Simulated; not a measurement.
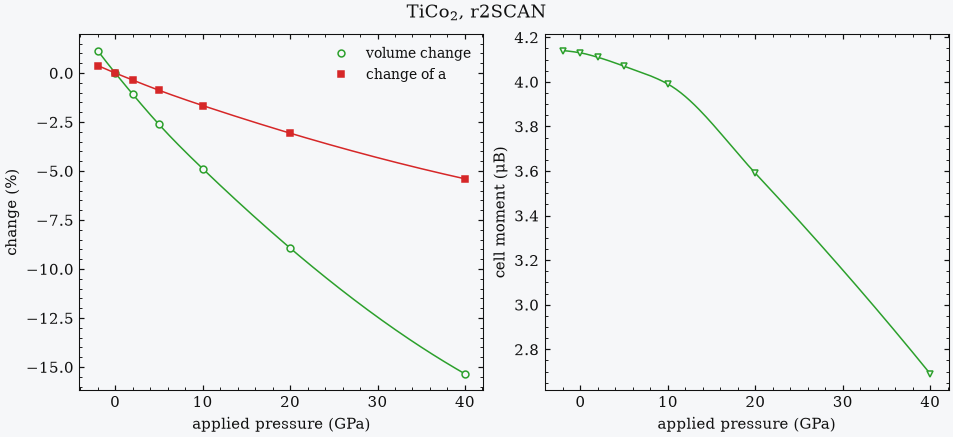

The picture above shows the volume change, change of a and cell moment against applied pressure for TiCo₂, space group Fd-3m (No. 227).

Cell as given: a = 4.729 Å, b = 4.729 Å, c = 4.729 Å, α = 60.00°, β = 60.00°, γ = 60.00°; 6 atoms.

Method: volume, enthalpy and cell of a crystal along a series of hydrostatic pressures at zero temperature, keeping its symmetry; changes are against the given cell; the k mesh follows the cell and the gap; plane waves with PAW datasets, Γ-centred k mesh. Level: r2SCAN, collinear spin. The state reached is ferrimagnetic.

```json
{"setting": "wave cutoff", "value": "500 eV"}
{"setting": "occupations", "value": "Gaussian"}
{"setting": "k mesh at zero pressure", "value": "10×10×10"}
{"setting": "smearing width at zero pressure", "value": "0.1 eV"}
```

The change of b equals the change of a; the change of c equals the change of a.

Q: Read off the course of the volume change.

A: It falls from 1.14 % at applied pressure −2 GPa to −15.35 % at 40 GPa.

Q: What does the change of a do across the range?

A: It falls from 0.38 % at applied pressure −2 GPa to −5.40 % at 40 GPa.

Q: What does the cell moment do across the range?

A: It falls from 4.14 μB at applied pressure −2 GPa to 2.69 μB at 40 GPa.

Note: state may not be the lowest.

Timing: 7 timed runs behind this (inputs of 6 atoms) took 3.8 to 8.3 min of wall time each (median 4.6 min), on one thread of AMD EPYC 7R43 (Zen 3) or virtual AMD Turin (Zen 5). Of these: r2SCAN cell relaxation, 8.3 min. Launch command: `dft run input.yaml --threads 1 --pin off --max-ram 2560MiB --backend cpu --events-out ev --progress --plain --runs-dir out`. The hosts were shared with other jobs. The program was a development build.
